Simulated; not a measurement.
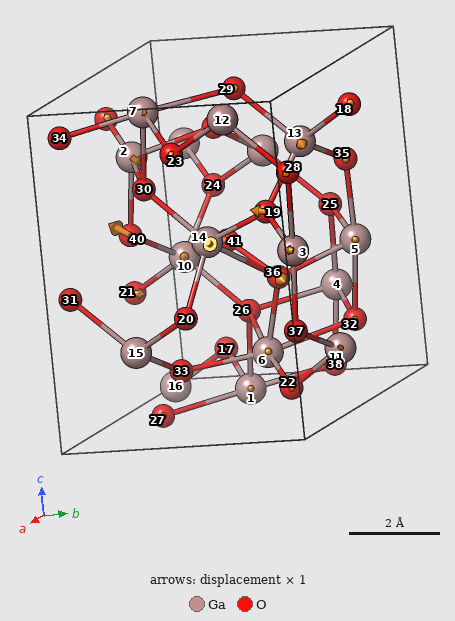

A relaxation of a defect cell of composition Ga$_{16}$O$_{25}$ (cell charge −2). The starting structure is drawn; orange arrows show the displacements, at their true length.

A ball-and-stick model of the cell of the calculation (origin shifted), seen slightly off an axis.

Level of theory: DFT PBE, scalar-relativistic, plane waves, PAW. Settings: plane-wave cutoff 420 eV; k-point mesh 2 × 2 × 2; occupations gaussian; smearing width 0.02 eV; mesh shifted by (0.5, 0.5, 0.5); no spin polarisation; atoms relaxed in a fixed cell; force threshold 0.03 eV/Å; at most 40 steps.

> Which element moves most?

Oxygen: up to 0.85 Å, against 0.49 Å for gallium.

> Describe the change and its energy.

An O atom moves most: 0.85 Å roughly along −b. Largest moves by element: O 0.85 Å, Ga 0.49 Å. The cell stays as it was. Among the contacts that change: O–O 1.435 → 2.490 Å, Ga–O 3.145 → 2.107 Å, Ga–O 2.852 → 2.013 Å, Ga–O 2.745 → 1.927 Å. New bonds form: Ga–O (2.75 → 1.93 Å), Ga–O (2.85 → 2.01 Å), Ga–O (3.15 → 2.11 Å). Among the angles between lasting bonds that change: O–Ga–O 113.3° → 143.7°, O–Ga–O 129.4° → 157.9°, O–Ga–O 130.1° → 157.8°. The energy falls by 4.080 eV per cell of the calculation in 12 geometry steps. The largest force component goes from 0.88 to 0.0066 eV/Å. The run took 3.1 min on 8 threads of Arm Neoverse V1 (shared host), peak memory 2.1 GiB.

Limits of the set-up: the periodic images lie only 7.6 Å apart, so the values are limited by the cell's size; the cell is charged, on a uniform background, and energies carry no finite-size correction.
